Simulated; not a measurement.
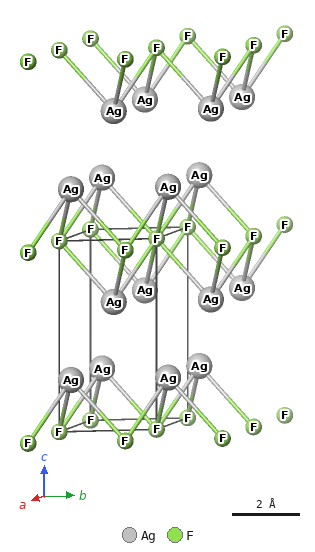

This is a crystal of Ag2F (set up in P-3m1). The picture is a ball-and-stick view of the cell of the calculation, repeated 2 × 2 × 2 with one cell outlined, seen slightly off an axis.

These are results of an electronic-structure code, DFT PBE+D3(BJ), scalar-relativistic, plane waves, PAW, not measurements. (plane-wave cutoff 420 eV; k-point mesh 18 × 18 × 8; occupations gaussian; smearing width 0.1 eV; no spin polarisation)

Now this is done to it. Uniaxial strain along c, −3.0 %, is applied. The a and b axes and the atoms are relaxed.

The input:
```yaml
crystal:
  lattice:
    - [3.001978806, 0.0, 0.0]
    - [-1.500989403, 2.5997899076, 0.0]
    - [0.0, 0.0, 5.6016181989]
  atoms:
    - { symbol: Ag, position: [0.666666666, 0.333333334, 0.3076427306] }
    - { symbol: Ag, position: [0.333333334, 0.666666666, 0.6923572694] }
    - { symbol: F, position: [0.0, 0.0, 0.0] }
basis:
  ecutwfc: 420
kpoints:
  mp_grid: { grid: [18, 18, 8] }
hamiltonian:
  xc: pbe
  dispersion: d3bj
scf:
  occupations: { method: gaussian, width: 0.1 }
output:
  forces: true
  stress: true
  eigenvalues: true
relax:
  adjacent_minimum: "off"
  f_tol: 0.008
  max_steps: 40
  cell: { stress_tol: 0.015, fix: [c, angles] }
```

Run as
```bash
dft run input.yaml --threads 1 --pin off --max-ram 1331MiB --backend cpu --events-out ev --progress --plain --runs-dir out
```

What does the calculation give for the changed structure?

Answer. Energy change: +5.6 meV per atom. The pressure goes from 0.0 to 1.3 GPa. The principal stresses (compression positive) are 3.9 GPa along c and none across it. Both are metals. The drawn cell changes as follows: a = b 2.980 → 3.024 Å (+1.5 %), c 5.775 → 5.602 Å (−3.0 %); the volume changes by −0.1 %. No atom moves by more than 0.005 Å relative to the cell. Near-neighbour distances before and after: Ag–F 2.473 → 2.453 Å. The space group stays P-3m1 (No. 164).

Drawn alike, the variant:

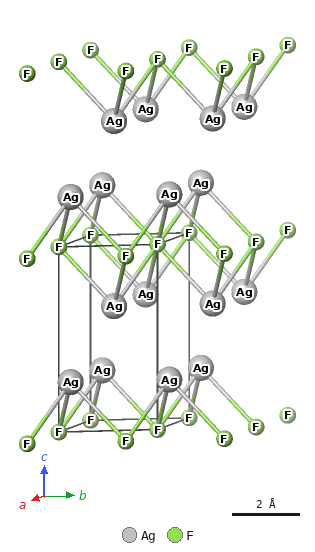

Wall-clock times with 3 atoms in the input, where recorded: PBE+D3(BJ) single point, 4.5 s; PBE+D3(BJ) cell relaxation, 84 s. They ran on one thread (processor not recorded). Each time covers all that its run computed. The program was a development build.
